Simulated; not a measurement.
# AuCN: single-point calculation

AuCN (P6mm, 3 atoms in the cell), computed with DFT PBE, scalar-relativistic, plane waves, PAW, no spin polarisation.

The structure derives from a Materials Project entry. It belongs to a series of runs on one base structure; here: as before, with the keys of group ecut set back to the reference's. Figures and captions count atoms from 1; the log counts them from 0 in places.

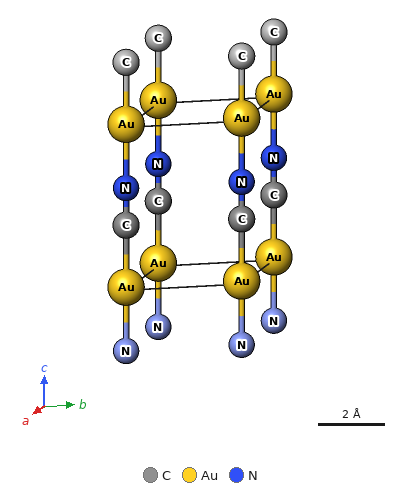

*The structure as given in the input (ball-and-stick view of the cell of the calculation, seen slightly off an axis; neighbours outside the cell are drawn fainter).*

Near neighbours in the crystal (not all of them lie inside the picture): C has 1 Au at 1.94 Å and 1 N at 1.17 Å; Au has 1 C at 1.94 Å and 1 N at 2.00 Å; N has 1 Au at 2.00 Å and 1 C at 1.17 Å.

## Input
```yaml
crystal:
  lattice:
    - [3.661579871, 0.0, 0.0]
    - [-1.8307899355, 3.1710211862, 0.0]
    - [0.0, 0.0, 5.113458]
  atoms:
    - { symbol: C, position: [0.0, 0.0, 0.39928] }
    - { symbol: Au, position: [0.0, 0.0, 0.019144] }
    - { symbol: "N", position: [0.0, 0.0, 0.627577] }
basis:
  ecutwfc: 420
kpoints:
  mp_grid: { grid: [6, 6, 4] }
hamiltonian:
  xc: pbe
scf:
  occupations: { method: fixed }
  mixing: { algorithm: broyden, beta: 0.34, ndim: 2, q_tf: 1.1 }
  initial_density: { chi_scale: 0, normalization: atom }
  max_iter: 82
output:
  forces: true
  stress: true
  eigenvalues: true
```

Hardware: 1 thread of an x86-64 CPU, shared host.

Launch command:
```bash
dft run input.yaml --threads 1 --pin off --max-ram 1331MiB --backend cpu --events-out ev --progress --plain --runs-dir out
```

## Output
```
Engine: dft, x86_64-unknown-linux-gnu
Pseudopotentials: kind: paw
Pseudopotential: C, paw, valence charge 4, recommended cutoff 420 eV (normal), C.paw
Pseudopotential: Au, paw, valence charge 19, recommended cutoff 420 eV (normal), Au.paw
Pseudopotential: N, paw, valence charge 5, recommended cutoff 420 eV (normal), N.paw
Functional definition: PBE
  parameter kappa = 0.804
  parameter beta = 0.06672455060314922
  exchange = pbe_x(kappa = kappa, mu = beta*pi^2/3)
  correlation = pbe_c(beta = beta)
Crystal: 3 atoms, lattice volume = 59.372 Å³
Basis set: ecut = 420 eV, 1157 PW (Γ), exchange–correlation on 50×50×72 points (8 copies of the dense FFT grid, shifted against one another)
Bands: 18, of which v1, the nominal top of the filled ones, is band 14 counted from 1 (13 counted from 0)
Symmetry: 12 space group operations
Space group: P6mm (ITA 183), of the structure as read, at distance tolerance 3.9e-5 Å
k-points: 21 of 144 (time reversal used)
Non-local potential: C, projectors of the file, l = 0: 2, l = 1: 2, l = 2: 1
Non-local potential: Au, projectors of the file, l = 0: 3, l = 1: 2, l = 2: 2, l = 3: 1
Non-local potential: N, projectors of the file, l = 0: 2, l = 1: 2, l = 2: 1
PAW form: soft (Blöchl's): semilocal exchange-correlation on the pseudo side does not see the compensation charge
PAW one-centre angular grid: C, 110 points (default); XC on 64 Gauss nodes
PAW one-centre angular grid: Au, 590 points (default); XC on 64 Gauss nodes
PAW one-centre angular grid: N, 110 points (default); XC on 64 Gauss nodes
Initial density: superposition of atomic densities (neutral atoms: chi_scale 0, normalization atom)
Initial wavefunctions: pseudopotential atomic-orbital guess
Functional: x = pbe(κ = 0.804, μ = 0.2195149727645171), c = pbe(β = 0.06672455060314922)
SCF iter   1: F=—  HF=-13786.044244 eV  |F-HF|=—  |Δ(HF+E_count)|=         —  Δρ=1.24e-1  dr2=1.14e1  ethr=3.10e-3  ⟨swp⟩=4.0  Hψ=1635  notcnv=0  defer=21
preconditioner: auto → none  [insulator: Δε(μ)=0.162 eV  Ē_g=10.529 eV  n_scr=0 (ndim 2)  ℏωp=21.5 eV  f_vac=0.078  ε∞_Penn≈5.2]
SCF iter   2: F=—  HF=-13783.556950 eV  |F-HF|=—  |Δ(HF+E_count)|=    2.49e0  Δρ=5.27e-2  dr2=1.23e0  ethr=3.10e-3  ⟨swp⟩=3.3  Hψ=998  notcnv=0  defer=29  κ⁻¹=1.0e0(r=1)
SCF iter   3: F=—  HF=-13783.252962 eV  |F-HF|=—  |Δ(HF+E_count)|=   3.04e-1  Δρ=2.84e-2  dr2=2.01e-1  ethr=3.10e-3  ⟨swp⟩=2.2  Hψ=690  notcnv=0  defer=30  κ⁻¹=1.5e-2(r=2)
SCF iter   4: F=—  HF=-13783.213493 eV  |F-HF|=—  |Δ(HF+E_count)|=   3.95e-2  Δρ=1.41e-2  dr2=5.53e-2  ethr=7.19e-4  ⟨swp⟩=2.4  Hψ=796  notcnv=0  defer=38  κ⁻¹=1.8e-1(r=2)
SCF iter   5: F=—  HF=-13783.206530 eV  |F-HF|=—  |Δ(HF+E_count)|=   6.96e-3  Δρ=8.01e-3  dr2=1.63e-2  ethr=1.98e-4  ⟨swp⟩=2.0  Hψ=593  notcnv=0  defer=38  κ⁻¹=2.0e-1(r=2)
SCF iter   6: F=—  HF=-13783.204525 eV  |F-HF|=—  |Δ(HF+E_count)|=   2.00e-3  Δρ=2.11e-3  dr2=9.82e-4  ethr=5.84e-5  ⟨swp⟩=2.0  Hψ=633  notcnv=0  defer=39  κ⁻¹=2.1e-1(r=2)
SCF iter   7: F=—  HF=-13783.204546 eV  |F-HF|=—  |Δ(HF+E_count)|=   2.07e-5  Δρ=7.58e-4  dr2=1.50e-4  ethr=3.51e-6  ⟨swp⟩=2.0  Hψ=431  notcnv=0  defer=39  κ⁻¹=3.9e-2(r=2)
SCF iter   8: F=—  HF=-13783.204555 eV  |F-HF|=—  |Δ(HF+E_count)|=   8.58e-6  Δρ=3.39e-4  dr2=3.66e-5  ethr=5.37e-7  ⟨swp⟩=2.5  Hψ=515  notcnv=0  defer=3  κ⁻¹=1.1e-1(r=2)
SCF iter   9: F=—  HF=-13783.204551 eV  |F-HF|=—  |Δ(HF+E_count)|=   3.05e-6  Δρ=1.57e-4  dr2=8.16e-6  ethr=1.31e-7  ⟨swp⟩=2.4  Hψ=563  notcnv=0  κ⁻¹=3.1e-1(r=2)
SCF iter  10: F=—  HF=-13783.204550 eV  |F-HF|=—  |Δ(HF+E_count)|=   1.24e-6  Δρ=9.31e-5  dr2=2.31e-6  ethr=2.91e-8  ⟨swp⟩=1.9  Hψ=497  notcnv=0  κ⁻¹=1.5e-1(r=2)
SCF iter  11: F=—  HF=-13783.204550 eV  |F-HF|=—  |Δ(HF+E_count)|=   4.34e-7  Δρ=5.82e-5  dr2=6.48e-7  ethr=8.24e-9  ⟨swp⟩=2.0  Hψ=480  notcnv=0  κ⁻¹=2.7e-1(r=2)
SCF iter  12: F=—  HF=-13783.204550 eV  |F-HF|=—  |Δ(HF+E_count)|=   1.39e-7  Δρ=3.37e-5  dr2=2.07e-7  ethr=2.31e-9  ⟨swp⟩=1.4  Hψ=404  notcnv=0  κ⁻¹=1.9e-1(r=2)
SCF iter  13: F=-13783.204550 eV  HF=-13783.204550 eV  |F-HF|=1.69e-8  |Δ(HF+E_count)|=   3.70e-8  Δρ=1.83e-5  dr2=6.70e-8  ethr=3.57e-10  ⟨swp⟩=6.1  Hψ=1756  notcnv=0
SCF 1 converged in 13 iterations: F = -13783.204550 eV  dr2 = 6.70e-8
  greatest PAW one-centre occupation: 1.000 electrons in one spin orbital (limit 2), on the Au atom at site 1 (counted from 0), in its partial waves of l = 0
```

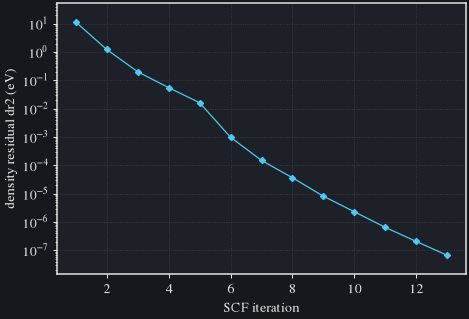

*Convergence of the self-consistent field: density residual dr2 against the SCF iteration.*

The residual falls at every step.

```
SCF converged after 13 iterations
Stability not checked: this state was not tested for a lower state beside it, because the mixer in use, unlike msr1, does not test its closes by its own steps (another_mixer; see scf.mixing.algorithm and scf.lower_state_search)
Free energy (F): -13783.204550 eV
Harris-Foulkes:  -13783.204550 eV  (|F-HF|=1.69e-8)
Internal energy: -13783.204550 eV  (E = F + TS)
E sigma→0 (E₀):  -13783.204550 eV
Fermi energy:    4.278881 eV
--- Per-component energies (eV) ---
  E_band       = -515.480056
  E_kinetic    = 817.412372
  E_local      = -3608.557008  (includes V_loc(G=0)·N_el)
  E_nonlocal   = 148.027048
  E_hartree    = 1459.682169
  E_xc         = -331.685157
  E_vxc        = -404.747201  (∫ρ·V_xc dr)
  E_paw        = -9932.841220  (= ΣΔE_a)
  E_vpaw       = -386.979547  (= ΣTr[D̂ρ^β])
  E_aug_tail   = 0.001564  (compensation charges beyond the density's cutoff)
  E_ewald      = -2335.244318
  E_smearing   = -0.000000  (= −TS)
  E_closure    = -0.000000  (closes the sum)
  Σ components = -13783.204550   (vs F -13783.204550, Δ=0.00e0)
--- Forces (eV/Å), atoms counted from 1 ---
  atom   1  C      0.00000000    -0.00000000     0.14025155
  atom   2  Au     0.00000000    -0.00000000     0.05544839
  atom   3  N      0.00000000     0.00000000    -0.19545389
  max |Σ_I F_I| component: 2.46e-4 eV/Å
--- Stress (GPa, compression-positive) ---
        0.329244       0.000000       0.000000
        0.000000       0.329244      -0.000000
       -0.000000      -0.000000      -3.421216
  P = ⅓ Tr σ = -0.9209 GPa (-9.209 kbar)
--- Band table (eV; the first three rows and the last of 21) ---
  k-point 0: bands = ["-99.7280", "-51.6149", "-50.9410", "-50.9410", "-13.0195", "-3.2912", "-2.2195", "1.3128", "1.4258", "1.4258", "1.6333", "1.6333", "2.2296", "2.2296", "10.7512", "11.0995", "11.0995", "12.5012"]
  k-point 1: bands = ["-99.7280", "-51.6149", "-50.9410", "-50.9410", "-12.9752", "-4.3927", "-0.7630", "0.6309", "0.6309", "1.3092", "2.2311", "2.2311", "2.7431", "2.7431", "9.7366", "10.2672", "10.2672", "12.4202"]
  k-point 2: bands = ["-99.7280", "-51.6148", "-50.9410", "-50.9410", "-12.9292", "-4.9615", "0.2509", "0.3155", "0.3155", "1.2799", "2.2326", "2.2326", "3.4402", "3.4402", "8.9039", "9.4602", "9.4602", "12.1015"]
  k-point 20: bands = ["-99.7278", "-51.6142", "-50.9456", "-50.9456", "-12.7934", "-4.7126", "-0.3092", "-0.3092", "0.6572", "2.3493", "2.3493", "3.1583", "3.1583", "3.9031", "7.3671", "7.3671", "11.2682", "12.5662"]
```

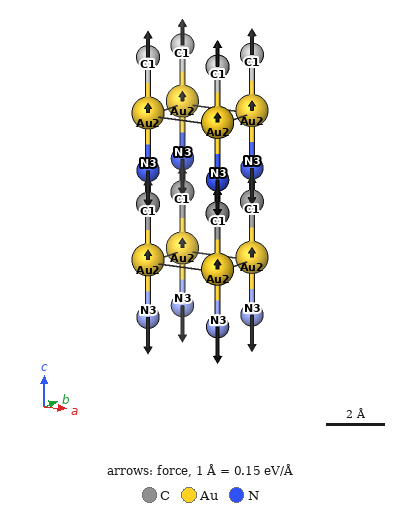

*Forces on the atoms as black arrows (ball-and-stick view of the cell of the calculation, seen slightly off an axis; neighbours outside the cell are drawn fainter; atoms are numbered from 1 in the order of the input).*

The largest act on N3 (0.20 eV/Å); C1 (0.14 eV/Å). The geometry is not a stationary point of this energy.

## Results in brief

```tsv
quantity	value
outcome	converged
space group (tolerance 0.01 Å)	P6mm (183)
electrons treated	28
free energy	−13783.2045 eV
Fermi energy	4.279 eV
gap on the k-point mesh	1.85 eV
pressure	−0.92 GPa
largest force (length of the vector)	0.195 eV/Å
wall time	2.4 s
peak memory	0.37 GiB
```

## Remarks

Spin–orbit coupling is left out, which matters for Au.
